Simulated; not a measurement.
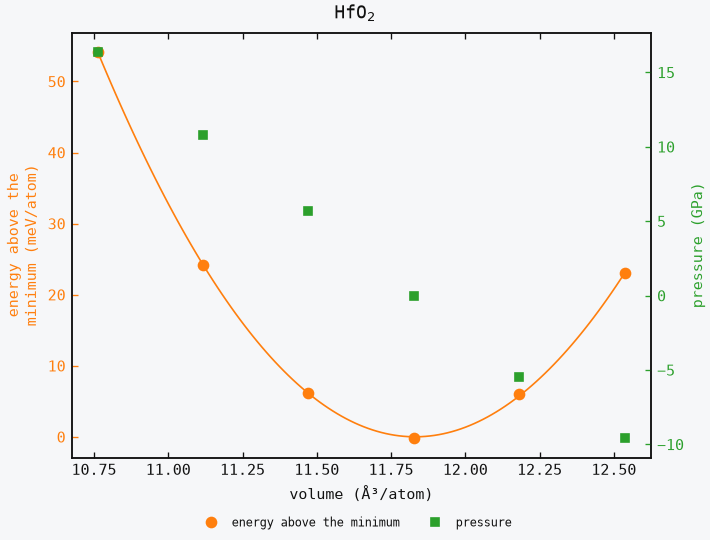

The picture above shows the energy above the minimum and pressure against volume for HfO₂, space group P2_1/c (No. 14).

Structure:
```cif
data_structure
_symmetry_space_group_name_H-M 'P 1'
_symmetry_Int_Tables_number 1
_cell_length_a 5.1609
_cell_length_b 5.2122
_cell_length_c 5.3518
_cell_angle_alpha 90.000
_cell_angle_beta 99.650
_cell_angle_gamma 90.000
_cell_volume 141.92
loop_
_atom_site_label
_atom_site_type_symbol
_atom_site_fract_x
_atom_site_fract_y
_atom_site_fract_z
_atom_site_occupancy
Hf1 Hf 0.27572 0.04286 0.20840 1
Hf2 Hf 0.72428 0.54286 0.29160 1
Hf3 Hf 0.72428 0.95714 0.79160 1
Hf4 Hf 0.27572 0.45714 0.70840 1
O1 O 0.44913 0.75722 0.47670 1
O2 O 0.55087 0.25722 0.02330 1
O3 O 0.55087 0.24278 0.52330 1
O4 O 0.44913 0.74278 0.97670 1
O5 O 0.06720 0.32874 0.34837 1
O6 O 0.93280 0.82874 0.15163 1
O7 O 0.93280 0.67126 0.65163 1
O8 O 0.06720 0.17126 0.84837 1
```

Method: third-order Birch-Murnaghan fit to density functional energies at scaled volumes of the given relaxed cell, shape and atoms relaxed at each volume (as far as symmetry leaves them free); energies count from the fitted minimum; plane waves with PAW datasets, Γ-centred k mesh. Level: PBE, no spin polarisation.

| setting | value |
| --- | --- |
| wave cutoff | 420 eV |
| k mesh | 6×6×6 |
| occupations | Gaussian |
| smearing width | 0.02 eV |

Give the fitted equation-of-state parameters.

A third-order Birch–Murnaghan fit gives V0 = 11.83 Å³/atom, B0 = 179 GPa.

What does the pressure do across the range?

It falls from 16.35 GPa at volume 10.763 Å³/atom to −9.59 GPa at 12.537 Å³/atom, and changes sign near 11.83 Å³/atom.

Limits of the calculation: pressure derivative unusual.

The computed values:

```json
{"volume (Å³/atom)": "10.763", "energy above the minimum (meV/atom)": "54.1", "pressure (GPa)": "16.35"}
{"volume (Å³/atom)": "11.117", "energy above the minimum (meV/atom)": "24.2", "pressure (GPa)": "10.76"}
{"volume (Å³/atom)": "11.472", "energy above the minimum (meV/atom)": "6.2", "pressure (GPa)": "5.65"}
{"volume (Å³/atom)": "11.827", "energy above the minimum (meV/atom)": "-0.2", "pressure (GPa)": "0.00"}
{"volume (Å³/atom)": "12.182", "energy above the minimum (meV/atom)": "6.0", "pressure (GPa)": "-5.45"}
{"volume (Å³/atom)": "12.537", "energy above the minimum (meV/atom)": "23.0", "pressure (GPa)": "-9.59"}
```

Wall times with 12 atoms in the input, where recorded: PBE fixed-volume relaxation (3 runs), 1.8 to 4.8 min each on 2 to 4 threads; PBE cell relaxation, 4.8 min on 2 threads. They ran on various AMD EPYC, Arm Neoverse and Intel Xeon processors. Launch command of the longest: `dft run input.yaml --threads 2 --pin off --max-ram 5120MiB --backend cpu --events-out ev --progress --plain --runs-dir out`. The times give a sense of scale, and aren't a controlled comparison. The hosts were shared, so the times are rough. The program was a development build.
